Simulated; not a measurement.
A periodic structure is given below.

```yaml
crystal:
  lattice:
    - [5.15363, 0.00000, 0.00000]
    - [0.00000, 5.22616, 0.00000]
    - [-0.87073, 0.00000, 5.25895]
  atoms:
    - { symbol: Zr, position: [0.27615, 0.04212, 0.20975] }
    - { symbol: Zr, position: [0.72385, 0.54212, 0.29025] }
    - { symbol: Zr, position: [0.72385, 0.95788, 0.79025] }
    - { symbol: Zr, position: [0.27615, 0.45788, 0.70975] }
    - { symbol: O, position: [0.44963, 0.75730, 0.47787] }
    - { symbol: O, position: [0.55037, 0.25730, 0.02213] }
    - { symbol: O, position: [0.55037, 0.24270, 0.52213] }
    - { symbol: O, position: [0.44963, 0.74270, 0.97787] }
    - { symbol: O, position: [0.06898, 0.33310, 0.34445] }
    - { symbol: O, position: [0.93102, 0.83310, 0.15555] }
    - { symbol: O, position: [0.93102, 0.66690, 0.65555] }
    - { symbol: O, position: [0.06898, 0.16690, 0.84445] }
```

### Describe what this structure looks like.

The material is ZrO₂. The structure has P2_1/c (No. 14) symmetry and a primitive monoclinic lattice. With Z = 4, the cell contains 4 Zr, 8 O. The coordination shell of Zr holds seven O at 2.05 to 2.27 Å. O takes two kinds of site: 4e with four Zr in a distorted tetrahedral arrangement at 2.15 to 2.27 Å; 4e with three Zr at 2.05 to 2.16 Å. Some metal-metal contacts may not be counted. The bonds build a three-dimensional framework.

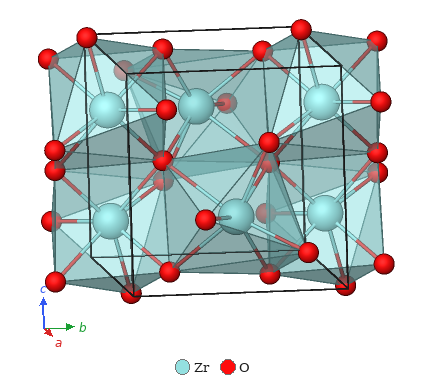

The figure gives a polyhedral picture of the atoms, viewed slightly off an axis. One conventional unit cell is framed, with atoms on its boundary repeated. A few atoms beyond the faces are included. Colours: zirconium light teal, oxygen red.

The structure comes from a structure as deposited in the Crystallography Open Database. Atoms and cell were optimised with DFT, r2SCAN, plane waves, PAW.

Run time: the r2SCAN relaxation behind this (12 atoms in its input) took 69 s (wall time) on one NVIDIA H100 GPU, with 2 threads of AMD EPYC 7R13 (Zen 3). The host was shared, and the program was a development build.
